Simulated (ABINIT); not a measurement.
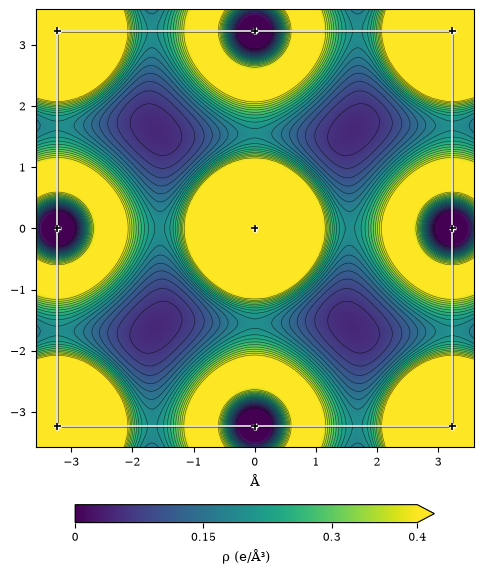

The valence pseudo-density on a plane through atoms (crosses mark nuclei in the plane).

These are results of Kohn-Sham DFT of a periodic cell, PBE, JTH PAW PBE v2.0 in ABINIT 10.8.3, not measurements.

Candidates:
A. Cu2O, a = 4.26 Å, b = 4.26 Å, c = 4.26 Å, α = 90.00°, β = 90.00°, γ = 90.00°. Space group Pn-3m; computed pressure about 3 GPa in this cell.
B. AlAs, a = 5.66 Å, b = 5.66 Å, c = 5.66 Å, α = 90.00°, β = 90.00°, γ = 90.00°. Space group F-43m; computed pressure about 3 GPa in this cell.
C. TePb, a = 6.46 Å, b = 6.46 Å, c = 6.46 Å, α = 90.00°, β = 90.00°, γ = 90.00°. Space group Fm-3m; computed pressure about 2 GPa in this cell.

Which candidate gave the map?

Candidate C: TePb on the (001) plane of the conventional cell, which holds Pb and Te. Te–Pb (3.23 Å): ρ at the midpoint is about 0.2 e/Å³.

Timing: 3 timed runs behind this (PBE single point; inputs of 2 to 6 atoms) took 13 to 55 s of wall time each, on one thread of various AMD EPYC, Arm Neoverse and Intel Xeon processors. Launch command: `abinit run.abi > log 2>&1`. The hosts were shared, so the times are rough.
